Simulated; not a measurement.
# YRh2: what the electrons do

Space group Fd-3m; the calculation finds a residual pressure of about −4 GPa at this fixed cell.

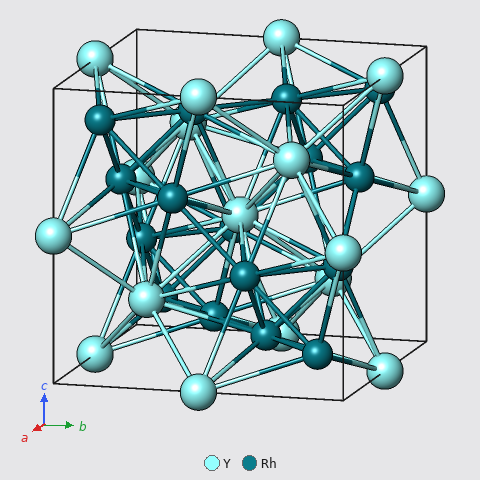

The conventional cell.

```
Y Rh
1.0
     7.49800    0.00000    0.00000
     0.00000    7.49800    0.00000
     0.00000    0.00000    7.49800
Y Rh
8 16
Direct
  0.50000 0.00000 0.00000
  0.00000 0.50000 0.00000
  0.00000 0.00000 0.50000
  0.50000 0.50000 0.50000
  0.75000 0.25000 0.25000
  0.25000 0.75000 0.25000
  0.25000 0.25000 0.75000
  0.75000 0.75000 0.75000
  0.12500 0.12500 0.12500
  0.62500 0.62500 0.12500
  0.62500 0.12500 0.62500
  0.12500 0.62500 0.62500
  0.12500 0.37500 0.37500
  0.62500 0.87500 0.37500
  0.62500 0.37500 0.87500
  0.12500 0.87500 0.87500
  0.37500 0.37500 0.12500
  0.87500 0.87500 0.12500
  0.87500 0.37500 0.62500
  0.37500 0.87500 0.62500
  0.37500 0.12500 0.37500
  0.87500 0.62500 0.37500
  0.87500 0.12500 0.87500
  0.37500 0.62500 0.87500
```

The calculation used DFT PBEsol, scalar-relativistic, plane waves, PAW.

Core electrons are frozen (PAW), so the maps are meaningful between the atoms, not at the nuclei.

Part 1: Bonding charge

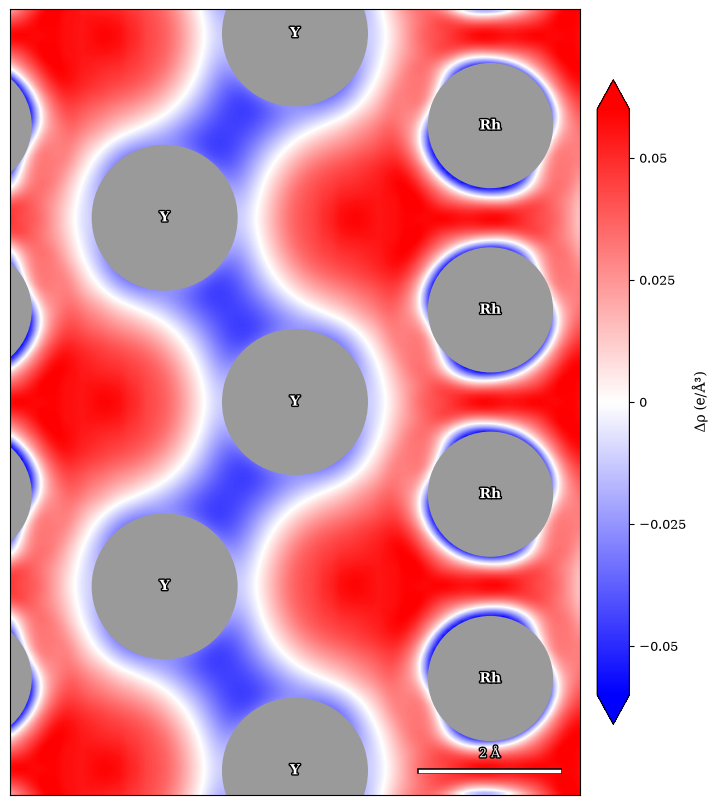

Density of the crystal less the sum of free-atom densities: a map on the (101) plane of the conventional cell, with grey discs over the atomic cores. Cores are masked to 1.0 Å (Y) and 0.9 Å (Rh).

Where does charge go when the atoms form this crystal?

Rh–Rh (2.65 Å): Δρ is +0.06 e/Å³ at the midpoint.
Rh–Y (3.11 Å): Δρ is +0.019 e/Å³ at the midpoint.
Y–Y (3.25 Å): Δρ is −0.04 e/Å³ at the midpoint.
Over the whole cell, outside the masked cores, the largest gain, 0.06 e/Å³, lies 1.5 Å from a rhodium nucleus, and the largest loss, 0.05 e/Å³, lies 1.4 Å from an yttrium nucleus.
In all about 0.28 e an atom is rearranged against the free atoms.
Bader charges: Y +1.55 and Rh −0.77 e. Among metals such charges hang on how the charge between the atoms is shared out.

Part 2: States by energy

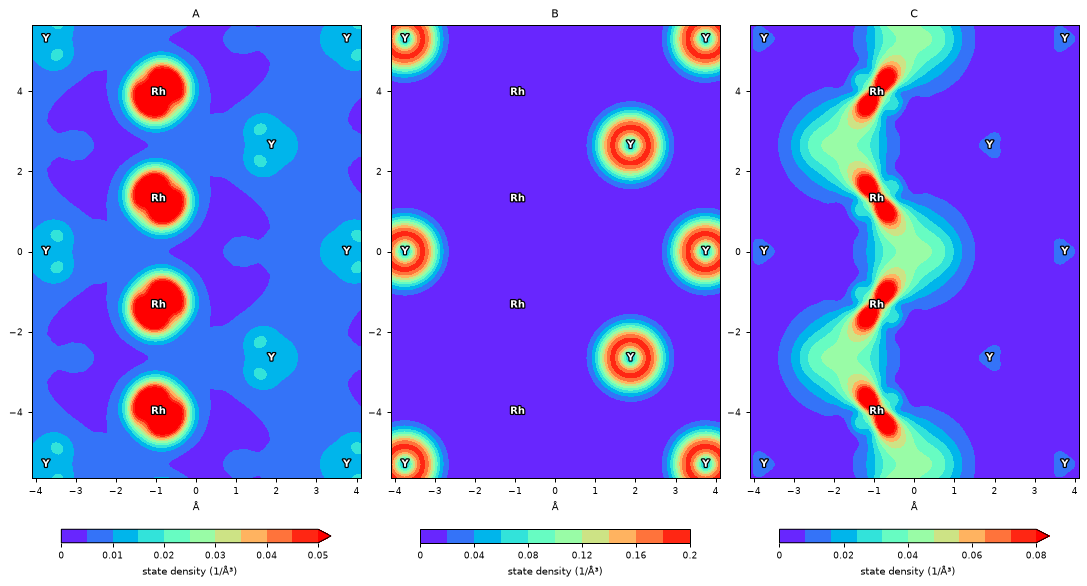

YRh2: densities of the states in three energy windows, on the (110) plane of the conventional cell.

The windows, about the Fermi level, are −22.5 to −21.9 eV, −6.8 to −4.5 eV and 0.0 to +1.2 eV. Which panel shows which?

Panel A: 0.0 to +1.2 eV, the empty states just over the Fermi level, mainly Rh 4d (55 %), Y 4d (30 %) and Y 5s (10 %).
Panel B: −22.5 to −21.9 eV, a separate group of bands (semicore or deep states), mainly Y 4p (over 95 %).
Panel C: −6.8 to −4.5 eV, the lower third of the occupied valence band, mainly Rh 4d (55 %), Rh 5s (30 %) and Y 5s (10 %).
The characters are Löwdin shares on a minimal set of atomic orbitals.

Part 3: Moving an atom

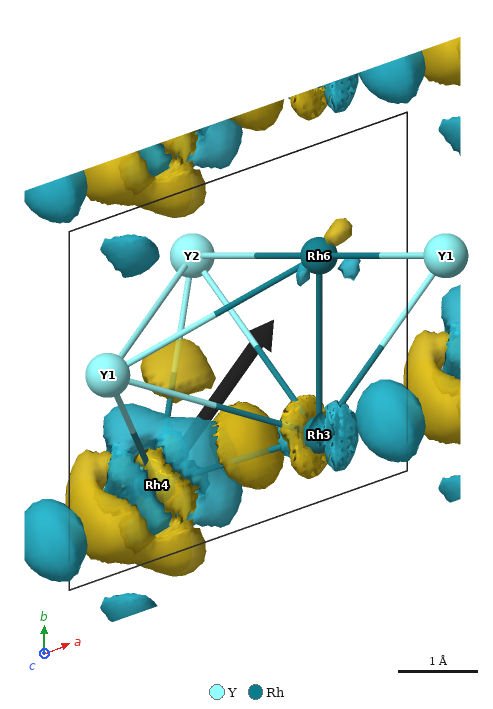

*Rh4 was moved by 0.15 Å along [1 1 −1] in the axes of the cell drawn (arrow, not to scale). Change of the density less the rigid motion of the neutral atom's own density: yellow surfaces at +0.01 and cyan ones at −0.01 e/Å³, in the cell of the calculation (origin moved) seen along the c axis.*

Describe the electronic response.

About 0.19 e is rearranged in the cell. Outside the cores the largest gain lies at the edge of the masked core of Rh, and the largest loss lies there too, on other sides.

What restoring force does the calculation give for this move?

The force on it changes by 1.25 eV/Å along the move, against it: a stiffness of about 8.3 eV/Å² for this sublattice shift.

Part 4: Change of volume

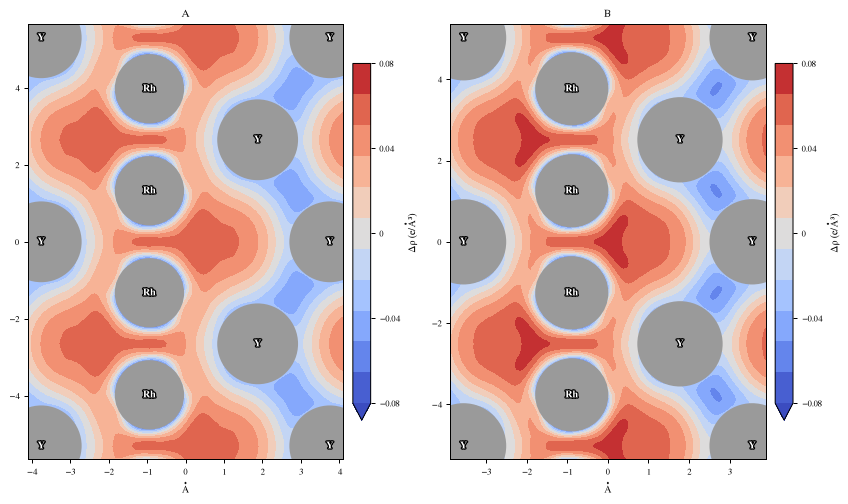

YRh2: deformation density on the (110) plane of the conventional cell at two volumes, with the same fractional coordinates and one colour scale. Grey discs cover the cores.

Which panel is the larger cell, by how much, and what changes?

A is the larger cell: B has 85 % of the volume of A.
From A to B, Rh–Rh goes from 2.65 to 2.51 Å, and Δρ at its midpoint from +0.059 to +0.063 e/Å³.
From A to B, Rh–Y goes from 3.11 to 2.94 Å, and Δρ at its midpoint from +0.019 to +0.02 e/Å³.
The pressure is −4 GPa in A and 34 GPa in B.
The rearranged charge is 0.28 e an atom in A and 0.27 e in B.

Part 5: Putting it together

The two pressures give a mean stiffness −ΔP/Δln V of about 228 GPa over this range, with the atoms held at their fractional positions.

Run times: 27 s (base cell), 14 s (state densities), 93 s (moved atom) and 28 s (scaled cell), on 2 threads of Arm Neoverse N1, with other jobs on the host.
